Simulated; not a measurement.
## AlGaN₂: single-point calculation

- system: AlGaN₂ (Pmm2, 4 atoms in the cell)
- method: DFT PBE, scalar-relativistic, plane waves, PAW, no spin polarisation

The structure derives from a Materials Project entry. Figures and captions count atoms from 1; the log counts them from 0 in places.

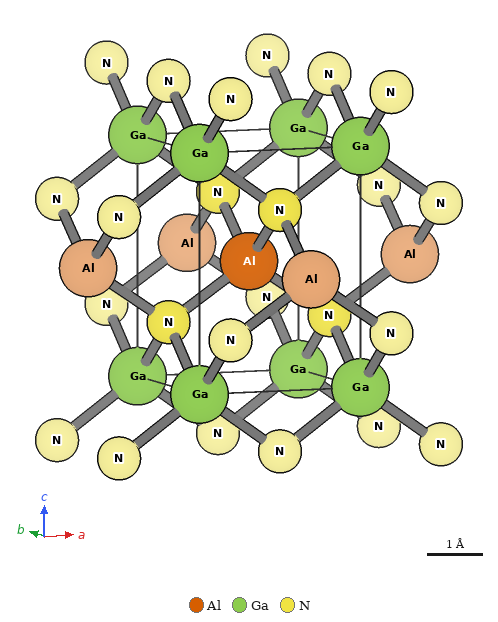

Figure 1. The structure as given in the input (ball-and-stick view of the cell of the calculation, seen slightly off an axis; neighbours outside the cell are drawn fainter).

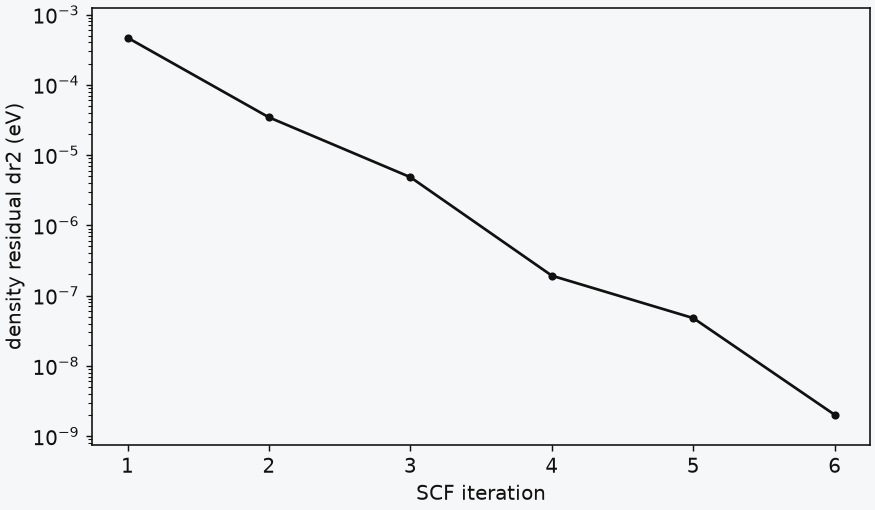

Figure 2. Convergence of the self-consistent field: density residual dr2 against the SCF iteration. The residual falls at every step.

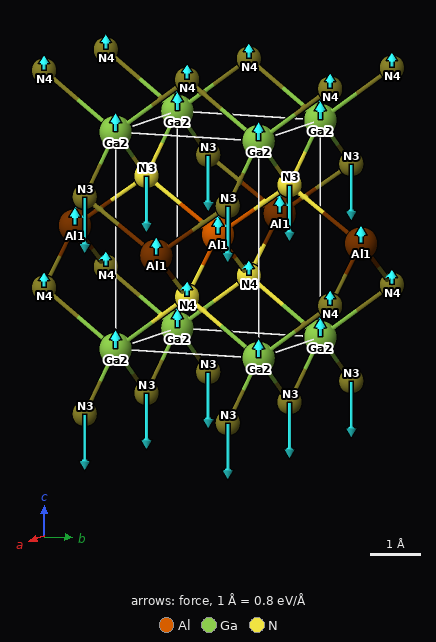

Figure 3. Forces on the atoms as teal arrows (ball-and-stick view of the cell of the calculation, seen slightly off an axis; neighbours outside the cell are drawn fainter; atoms are numbered from 1 in the order of the input). The largest act on N3 (0.96 eV/Å); Ga2 (0.34 eV/Å); Al1 (0.33 eV/Å). The geometry is not a stationary point of this energy.

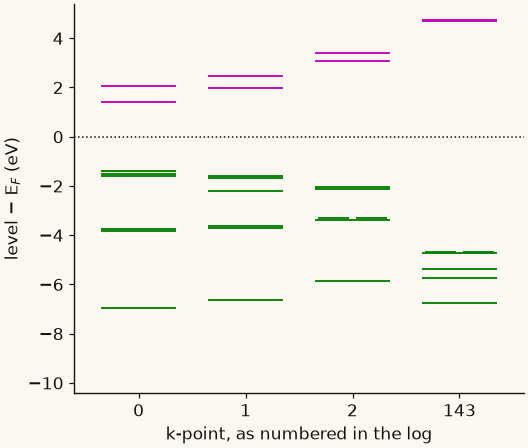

Figure 4. Kohn–Sham levels near the Fermi level (dotted) at the few k-points that the log prints; levels within 0.02 eV of each other stand side by side. Among these points the highest filled and lowest empty levels are 2.80 eV apart, which is the gap on the mesh.

The input and output of the run follow.

Input file
```yaml
crystal:
  lattice:
    - [3.1408770487, 0.0, 0.0]
    - [0.0, 3.1408770487, 0.0]
    - [0.0, 0.0, 4.42383794]
  atoms:
    - { symbol: Al, position: [0.5, 0.5, 0.5] }
    - { symbol: Ga, position: [0.0, 0.0, 0.0] }
    - { symbol: "N", position: [0.5, 0.0, 0.7495672132] }
    - { symbol: "N", position: [0.0, 0.5, 0.26173519] }
basis:
  ecutwfc: 500
  fft_grid_basis: typed
kpoints:
  mp_grid: { grid: [10, 10, 6] }
hamiltonian:
  xc: pbe
  pseudopotentials: { kind: paw }
scf:
  occupations: { method: gaussian, width: 0.05 }
output:
  forces: true
  stress: true
  eigenvalues: true
  bader: true
  write_density: true
  volumetric_format: npy
```

Launched with:
```bash
dft run input.yaml --threads 2 --pin off --max-ram 4096MiB --backend cpu --events-out ev --progress --plain --runs-dir out
```

Log
```
Engine: dft, aarch64-unknown-linux-gnu
Pseudopotentials: kind: paw
Pseudopotential: Al, paw, valence charge 3, recommended cutoff 420 eV (normal), Al.paw
Pseudopotential: Ga, paw, valence charge 13, recommended cutoff 420 eV (normal), Ga.paw
Pseudopotential: N, paw, valence charge 5, recommended cutoff 420 eV (normal), N.paw
Functional definition: PBE
  parameter kappa = 0.804
  parameter beta = 0.06672455060314922
  exchange = pbe_x(kappa = kappa, mu = beta*pi^2/3)
  correlation = pbe_c(beta = beta)
Crystal: 4 atoms, lattice volume = 43.642 Å³
Basis set: ecut = 500 eV, 1093 PW (Γ), exchange–correlation on 48×48×72 points (8 copies of the dense FFT grid, shifted against one another)
Bands: 17, of which v1, the nominal top of the filled ones, is band 13 counted from 1 (12 counted from 0)
Symmetry: 4 space group operations
Space group: Pmm2 (ITA 25), of the structure as read, at distance tolerance 3.5e-5 Å
k-points: 144 of 600 (time reversal used)
Non-local potential: Al, projectors of the file, l = 0: 2, l = 1: 2, l = 2: 1
Non-local potential: Ga, projectors of the file, l = 0: 2, l = 1: 2, l = 2: 3, l = 3: 1
Non-local potential: N, projectors of the file, l = 0: 2, l = 1: 2, l = 2: 1
PAW form: soft (Blöchl's): semilocal exchange-correlation on the pseudo side does not see the compensation charge
PAW one-centre angular grid: Al, 110 points (default); XC on 64 Gauss nodes
PAW one-centre angular grid: Ga, 590 points (default); XC on 64 Gauss nodes
PAW one-centre angular grid: N, 110 points (default); XC on 64 Gauss nodes
Initial density: superposition of atomic densities (neutral atoms: chi_scale 0, normalization atom), corrected by the library's trained network
Initial wavefunctions: pseudopotential atomic-orbital guess
Functional: x = pbe(κ = 0.804, μ = 0.2195149727645171), c = pbe(β = 0.06672455060314922)
SCF iter   1: F=—  HF=-5092.079833 eV  |F-HF|=—  |Δ(HF+E_count)|=         —  Δρ=1.17e-3  dr2=4.68e-4  ethr=1.77e-3  ⟨swp⟩=5.4  Hψ=12088  notcnv=0
preconditioner: auto → none  [insulator: Δε(μ)=2.800 eV  Ē_g=15.677 eV  σ=0.050 eV  W_gap=1.00  n_scr=14 (ndim 8)  ℏωp=28.7 eV  f_vac=0.000  D(μ)=0.00/eV (n_scr^D=0)  ε∞_Penn≈4.3]
SCF iter   2: F=—  HF=-5092.080200 eV  |F-HF|=—  |Δ(HF+E_count)|=   3.67e-4  Δρ=5.12e-4  dr2=3.44e-5  ethr=1.80e-6  ⟨swp⟩=2.0  Hψ=5445  notcnv=0
SCF iter   3: F=—  HF=-5092.080298 eV  |F-HF|=—  |Δ(HF+E_count)|=   9.78e-5  Δρ=1.99e-4  dr2=4.84e-6  ethr=1.32e-7  ⟨swp⟩=2.9  Hψ=4587  notcnv=0
SCF iter   4: F=—  HF=-5092.080312 eV  |F-HF|=—  |Δ(HF+E_count)|=   1.45e-5  Δρ=3.30e-5  dr2=1.92e-7  ethr=1.86e-8  ⟨swp⟩=2.0  Hψ=4315  notcnv=0
iter 5 did not close the SCF: its close was put off for the readings that it lacked (scf_convergence_deferred on its scf_iter line)
SCF iter   5: F=-5092.080312 eV  HF=-5092.080312 eV  |F-HF|=2.94e-8  |Δ(HF+E_count)|=   1.99e-7  Δρ=1.72e-5  dr2=4.78e-8  ethr=7.37e-10  ⟨swp⟩=2.0  Hψ=4319  notcnv=0
SCF iter   6: F=-5092.080312 eV  HF=-5092.080312 eV  |F-HF|=4.91e-11  |Δ(HF+E_count)|=  7.79e-10  Δρ=3.65e-6  dr2=2.01e-9  ethr=1.84e-10  ⟨swp⟩=2.2  Hψ=7994  notcnv=0
SCF 1 converged in 6 iterations: F = -5092.080312 eV  dr2 = 2.01e-9
  greatest PAW one-centre occupation: 0.995 electrons in one spin orbital (limit 2), on the Ga atom at site 1 (counted from 0), in its partial waves of l = 2
SCF converged after 6 iterations
Free energy (F): -5092.080312 eV
Harris-Foulkes:  -5092.080312 eV  (|F-HF|=4.91e-11)
Internal energy: -5092.080312 eV  (E = F + TS)
E sigma→0 (E₀):  -5092.080312 eV
Fermi energy:    9.885939 eV
--- Per-component energies (eV) ---
  E_band       = 2.297364
  E_kinetic    = 406.396815
  E_local      = -2482.671936  (includes V_loc(G=0)·N_el)
  E_nonlocal   = 530.331444
  E_hartree    = 1125.649071
  E_xc         = -230.651618
  E_vxc        = -242.136691  (∫ρ·V_xc dr)
  E_paw        = -2715.671702  (= ΣΔE_a)
  E_vpaw       = -460.918689  (= ΣTr[D̂ρ^β])
  E_aug_tail   = -0.000015  (compensation charges beyond the density's cutoff)
  E_ewald      = -1725.462372
  E_smearing   = -0.000000  (= −TS)
  E_closure    = -0.000000  (closes the sum)
  Σ components = -5092.080312   (vs F -5092.080312, Δ=0.00e0)
--- Forces (eV/Å), atoms counted from 1 ---
  atom   1  Al     0.00000000     0.00000000     0.32978877
  atom   2  Ga     0.00000000     0.00000000     0.34400746
  atom   3  N      0.00000000     0.00000000    -0.95720525
  atom   4  N      0.00000000     0.00000000     0.28341354
  max |Σ_I F_I| component: 4.52e-6 eV/Å
--- Stress (GPa, compression-positive) ---
        6.853852       0.000000       0.000000
        0.000000       3.504395       0.000000
        0.000000       0.000000       5.343510
  P = ⅓ Tr σ = 5.2339 GPa (52.339 kbar)
--- Band table (eV; the first three rows and the last of 144) ---
  k-point 0: bands = ["-7.0879", "-5.6923", "-4.5771", "-4.5596", "-4.5170", "-4.3490", "-3.2236", "2.9260", "6.0679", "6.1489", "8.2821", "8.3733", "8.4850", "11.2869", "11.9275", "16.0588", "19.7390"]
  k-point 1: bands = ["-6.9710", "-5.7279", "-4.5789", "-4.5614", "-4.5128", "-4.3489", "-3.4677", "3.2581", "6.1876", "6.2702", "7.6743", "8.1975", "8.3054", "11.8764", "12.3460", "16.2054", "19.2341"]
  k-point 2: bands = ["-6.6570", "-5.8646", "-4.5825", "-4.5650", "-4.4967", "-4.3488", "-3.9429", "4.0384", "6.5132", "6.5887", "6.6011", "7.7632", "7.8618", "12.9412", "13.2991", "16.5204", "18.1238"]
  k-point 143: bands = ["-5.7111", "-5.6400", "-4.5550", "-4.4036", "-4.3752", "-3.0052", "-2.9461", "3.1461", "4.1330", "4.5171", "5.1668", "5.2040", "5.2223", "14.5832", "14.6191", "17.5239", "19.5064"]
--- Bader charges: 4 sites ---
  site symbol  charge [e]  shift [e]
     0     Al      2.4231     0.0012
     1     Ga      1.5549     0.0127
     2      N     -1.9811     0.0063
     3      N     -1.9969     0.0051
  estimated error of the sums over rays = 3.8e-4 e
```

Results in brief

| quantity | value |
| --- | --- |
| outcome | converged |
| space group (tolerance 0.01 Å) | Pmm2 (25) |
| electrons treated | 26 |
| free energy | −5092.0803 eV |
| Fermi energy | 9.886 eV |
| gap on the k-point mesh | 2.80 eV |
| pressure | 5.23 GPa |
| largest force (length of the vector) | 0.957 eV/Å |
| hardware | 2 threads of Arm Neoverse V1, 24 GiB of memory available, shared host |
| wall time | 30 s (CPU time 58 s) |
| peak memory | 0.43 GiB |
